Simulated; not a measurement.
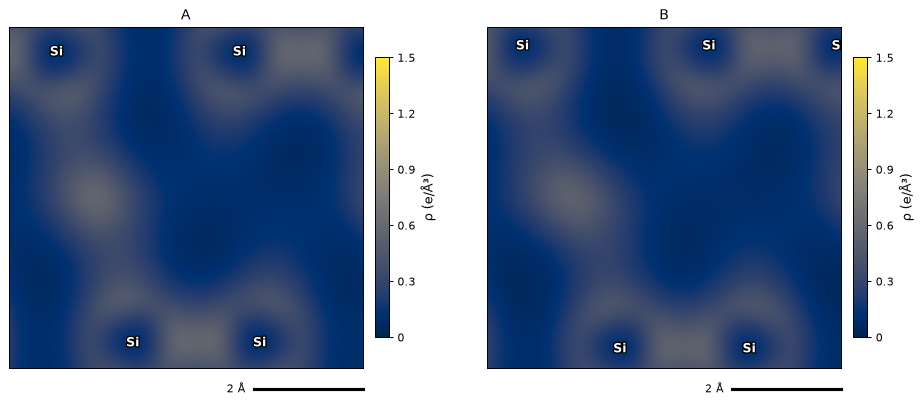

Si. The valence charge density (pseudo) of two cells that differ in size and shape, on the (101̄) plane of each (indices in the axes of the calculation cell), at one length scale and on one colour scale: B has 18.5 Å³ an atom and A 17.7.

All numbers below come from DFT PBEsol, scalar-relativistic, plane waves, PAW.

In a PAW calculation such maps are meaningful between the atoms, not at the nuclei.

Q: What does the compression do to the bonding and the properties?

A: From the larger cell to the smaller, one Si–Si contact goes from 2.37 to 2.33 Å, and the density at its midpoint from 0.53 to 0.57 e/Å³; the pressure goes from −2.6 to 1.8 GPa.

PAW datasets: the set soft_1.

Cost: of two timed runs behind this (PBEsol single point; inputs of 8 atoms), the shorter took 3.5 s of wall time and the longer 3.7 s, on 4 threads of AMD EPYC 9R45 (Zen 5). The hosts were shared with other jobs. The program was a development build.
